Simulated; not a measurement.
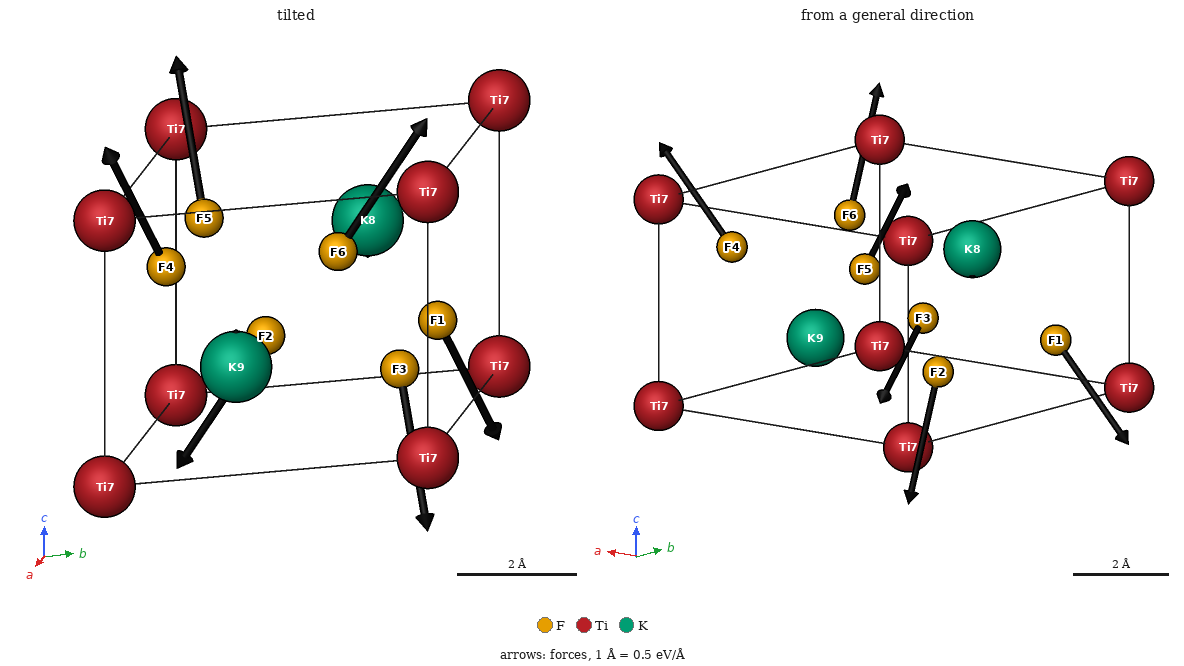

Spheres-only drawing of the structure, looking slightly off an axis and from a general direction. The edges of the simulation cell are marked. The arrows are the computed forces on the atoms.

System: K2TiF6. The calculation used DFT, PAW plane waves, r2SCAN, with cutoff 500 eV, a 5×5×6 grid in reciprocal space, Fermi-Dirac smearing of 0.017 eV, no spin polarisation.

Q: Judging by the arrows, is the geometry relaxed?

A: No. The atoms still feel forces of up to about 1.3 eV/Å, far above a usual threshold of 0.01 to 0.03 eV/Å.

About the cell: it is a structure as deposited in the Crystallography Open Database, scaled to 102.0 % of the listed volume, and it is unrelaxed. A calculation with the program used it as input.

Timing: the run behind this (9 atoms in its input) took 73 s on one thread (processor not recorded). The program was a development build.
